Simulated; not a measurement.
SrAg₅: several calculations on one system

### Relaxation

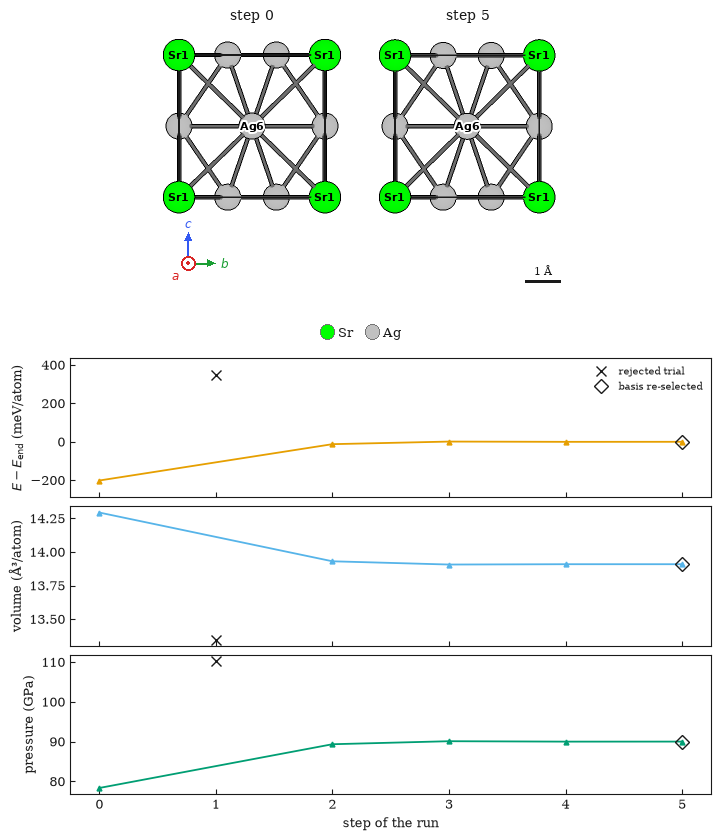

First and last geometry of a relaxation of a crystal of SrAg5 (set up in P6/mmm), with the history of the run. Style: ball-and-stick. Shown: the cell of the calculation, along the a axis.

Case: relaxed at 90 GPa.

Method: DFT PBEsol, scalar-relativistic, plane waves, PAW.

The input:
```yaml
crystal:
  lattice:
    - [4.8960966259, 0.0, 0.0]
    - [-2.4480483129, 4.2401440574, 0.0]
    - [0.0, 0.0, 4.1311504922]
  atoms:
    - { symbol: Sr, position: [0.0, 0.0, 0.0] }
    - { symbol: Ag, position: [0.3333333333, 0.6666666667, 0.0] }
    - { symbol: Ag, position: [0.6666666667, 0.3333333333, 0.0] }
    - { symbol: Ag, position: [0.5, 0.0, 0.5] }
    - { symbol: Ag, position: [0.5, 0.5, 0.5] }
    - { symbol: Ag, position: [0.0, 0.5, 0.5] }
basis:
  ecutwfc: 420
kpoints:
  mp_grid: { grid: [12, 12, 10] }
hamiltonian:
  xc: pbesol
scf:
  occupations: { method: gaussian, width: 0.1 }
output:
  forces: true
  stress: true
  eigenvalues: true
relax:
  adjacent_minimum: "off"
  f_tol: 0.008
  max_steps: 50
  cell: { stress_tol: 0.08, p_target: 90.0 }
```

Launched with:
```bash
dft run input.yaml --threads 1 --pin off --max-ram 2560MiB --backend cpu --events-out ev --progress --plain --runs-dir out
```

Q: Did the run converge, and what did it change?

A: It converged. Over 3 accepted moves (5 points after the start) the energy rises by 201 meV per atom. With the target pressure of 90 GPa, the enthalpy E + pV changes by −14.8 meV per atom. All forces vanish by symmetry, so only the cell relaxes. The pressure goes from 78.35 to 90.01 GPa. The line search rejected the trial step at point 1 of the run, counted from 0. At 1 point the geometry stayed and the basis and grid were re-selected for the new cell (energy shift of 0.2 meV per atom at most each time). No atom moves by more than 0.005 Å relative to the cell. Cell: a = b 4.896 → 4.837 Å (−1.2 %), c 4.131 → 4.118 Å (−0.3 %). Volume −2.7 %. Among the contacts that change: Sr1–Ag2 2.827 → 2.793 Å, Ag2–Ag3 2.827 → 2.793 Å, Ag4–Ag5 2.448 → 2.419 Å, Sr1–Ag4 3.203 → 3.176 Å. The space group stays P6/mmm (No. 191).

### Relaxation

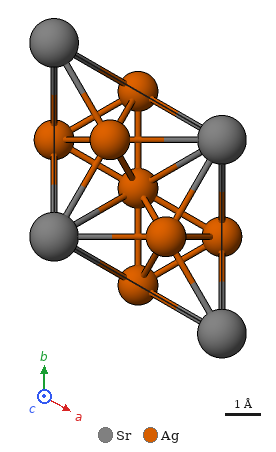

Crystalline SrAg5 (set up in P6/mmm), before the relaxation. Style: ball-and-stick. Shown: the cell of the calculation, along the c axis.

Theory: DFT PBEsol, scalar-relativistic, plane waves, PAW.

The input:
```yaml
crystal:
  lattice:
    - [5.6749981959, 0.0, 0.0]
    - [-2.8374990979, 4.914692604, 0.0]
    - [0.0, 0.0, 4.619]
  atoms:
    - { symbol: Sr, position: [0.0, 0.0, 0.0] }
    - { symbol: Ag, position: [0.3333333333, 0.6666666667, 0.0] }
    - { symbol: Ag, position: [0.6666666667, 0.3333333333, 0.0] }
    - { symbol: Ag, position: [0.5, 0.0, 0.5] }
    - { symbol: Ag, position: [0.5, 0.5, 0.5] }
    - { symbol: Ag, position: [0.0, 0.5, 0.5] }
basis:
  ecutwfc: 420
kpoints:
  mp_grid: { grid: [6, 6, 8] }
hamiltonian:
  xc: pbesol
scf:
  occupations: { method: gaussian, width: 0.1 }
output:
  forces: true
  stress: true
  eigenvalues: true
  write_density: true
  write_potential: true
  elf: true
  volumetric_format: npy
relax:
  adjacent_minimum: "off"
  f_tol: 0.005
  max_steps: 80
  cell: { stress_tol: 0.05 }
```

Launched with:
```bash
dft run input.yaml --threads 1 --pin off --max-ram 2560MiB --backend cpu --events-out ev --progress --plain --runs-dir out
```

Predict the outcome.

Answer. No atom moves by more than 0.005 Å relative to the cell. Cell: a = b 5.675 → 5.601 Å (−1.3 %), c 4.619 → 4.598 Å (−0.5 %). Volume −3.0 %. Some distances before and after: Sr1–Ag2 3.276 → 3.234 Å, Ag4–Ag5 2.837 → 2.801 Å, Sr1–Ag4 3.659 → 3.623 Å, Ag2–Ag4 2.832 → 2.811 Å. The space group stays P6/mmm (No. 191). The energy falls by 4.6 meV per atom in 3 accepted moves (4 points after the start). All forces vanish by symmetry, so only the cell relaxes. Pressure: −2.14 GPa at the start and −0.01 GPa at the end. The SCF was repeated once at an unchanged geometry on a basis and grid sized afresh for the cell, which shifted the energy by 0.1 meV per atom at most. The run took 87 s on 1 thread of Arm Neoverse V2, on a shared host, peak memory 0.51 GiB.

After the run, drawn alike:

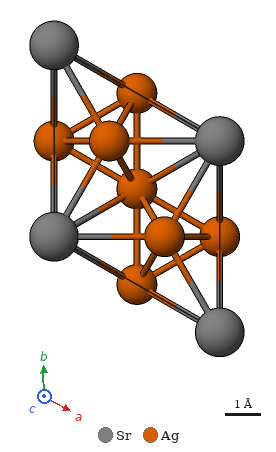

### A change

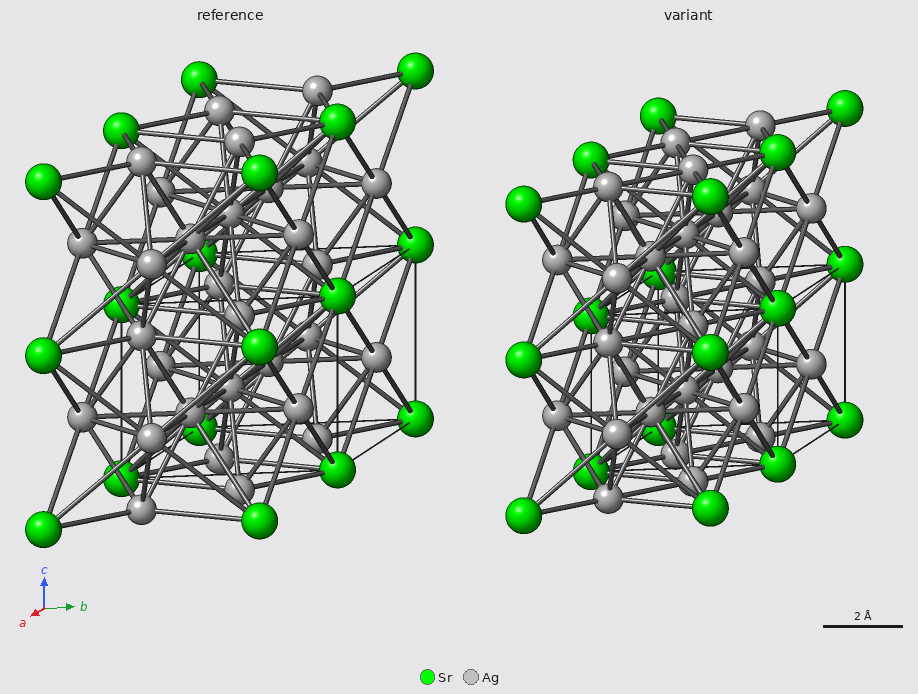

Left: a crystal of SrAg5 (set up in P6/mmm). Right: the same structure after one change, at the same scale. Style: ball-and-stick. Shown: the cell of the calculation, repeated 2 × 1 × 2 with one cell outlined, slightly off an axis.

Computed with an electronic-structure code, DFT PBEsol, scalar-relativistic, plane waves, PAW. (plane-wave cutoff 420 eV; occupations gaussian; smearing width 0.1 eV; no spin polarisation) The k-mesh is chosen for each cell (6×6×8, 12×12×10).

The crystal is put under a hydrostatic pressure of 90 GPa. Cell and atoms are relaxed at that pressure.

How do the computed properties respond?

Cell: a = b 5.601 → 4.837 Å (−13.6 %), c 4.598 → 4.118 Å (−10.4 %). Volume −33.2 %. No atom moves by more than 0.005 Å relative to the cell. Some distances before and after: Ag–Sr 3.623 → 3.176 Å, Ag–Ag 3.234 → 2.793 Å, Ag–Sr 3.234 → 2.793 Å, Ag–Ag 2.807 → 2.419 to 2.488 Å. The space group stays P6/mmm (No. 191). The energy rises by 1283 meV per atom. (The two runs use different k-meshes.) The pressure goes from 0.0 to 90.0 GPa.

### Series

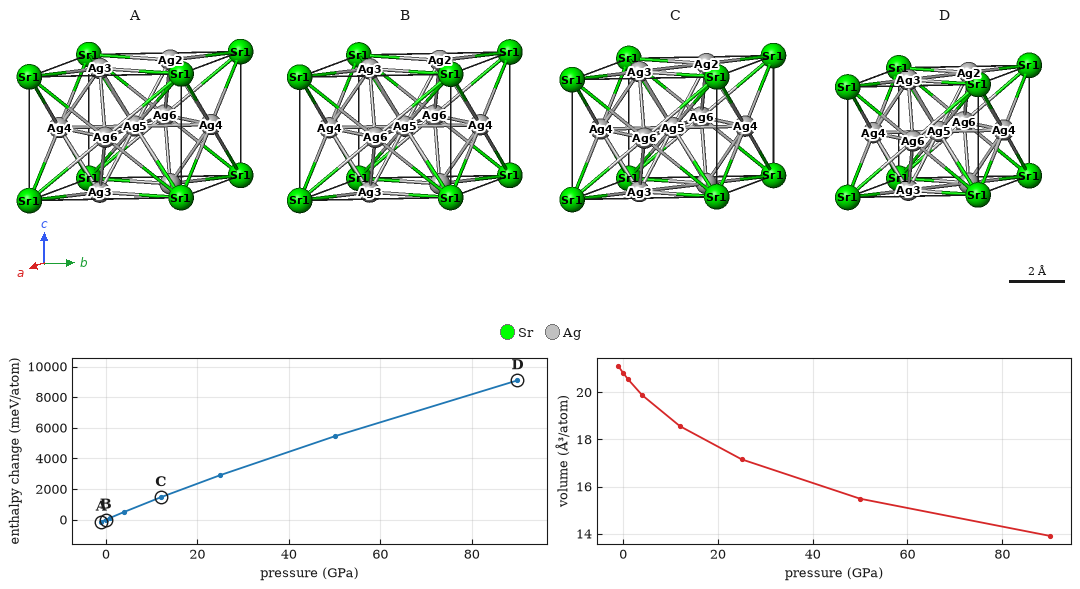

Members of a series of calculations on a crystal of SrAg$_{5}$ (set up in P6/mmm), marked on the first curve. Style: ball-and-stick. Shown: the cell of the calculation, slightly off an axis.

Method: DFT PBEsol, scalar-relativistic, plane waves, PAW. Settings: plane-wave cutoff 420 eV; occupations gaussian; smearing width 0.1 eV; no spin polarisation. The k-mesh is chosen for each cell (6×6×8, 12×12×8, 12×12×10).

**How does the crystal respond to pressure?**

The structure is relaxed at several pressures. A (pressure −1.0 GPa): enthalpy change −131 meV/atom, volume 21.10 Å³ per atom. B (pressure 0.0 GPa): enthalpy change 0.0 meV/atom, volume 20.82 Å³ per atom. C (pressure 12.0 GPa): enthalpy change 1465 meV/atom, volume 18.56 Å³ per atom. D (pressure 90.0 GPa): enthalpy change 9097 meV/atom, volume 13.91 Å³ per atom. The rest compares A with D. The volume changes by −34.1 %, with a = b 5.629 → 4.837 Å (−14.1 %), c 4.614 → 4.118 Å (−10.7 %). Near-neighbour distances before and after: Ag–Sr 3.639 → 3.176 Å, Ag–Ag 3.250 → 2.793 Å, Ag–Sr 3.250 → 2.793 Å.
